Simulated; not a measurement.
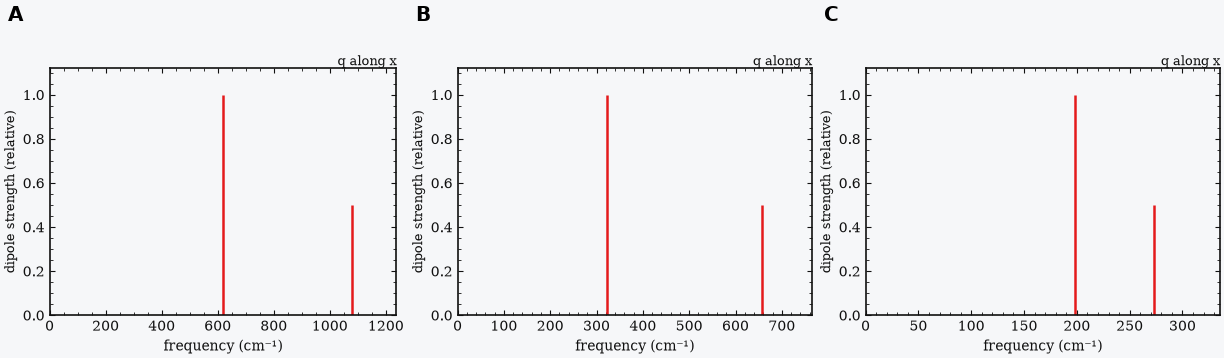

Each panel shows the polar optical modes, transverse and longitudinal, approaching the zone centre along x for one of these solids: CaSe, Fm-3m (No. 225), 23.9 Å³/atom; LiF, Fm-3m (No. 225), 7.6 Å³/atom; LiH, Fm-3m (No. 225), 7.7 Å³/atom.

Calculation: optical phonons of an insulator on the approach to the zone centre along x, y and z with the field of polar modes, imaginary frequencies are negative; plane waves with PAW datasets. Level: LDA, no spin polarisation.

### Which panel belongs to which solid?

A is LiH (strongest line at 619.0, highest clear line at 1078.4 cm⁻¹); B is LiF (strongest line at 321.6, highest clear line at 656.2 cm⁻¹); C is CaSe (strongest line at 198.2, highest clear line at 272.7 cm⁻¹).

For LiH, limits of the calculation: response not fully shown to be converged on the k mesh.

Timing: 3 timed runs behind this (LDA phonon) took 9.2 to 89 s of wall time each, on one thread (processor not recorded). Launch command: `dft run input.yaml --threads 1 --pin off --max-ram 1228MiB --backend cpu --events-out ev --progress --plain --runs-dir out`. The program was a development build.
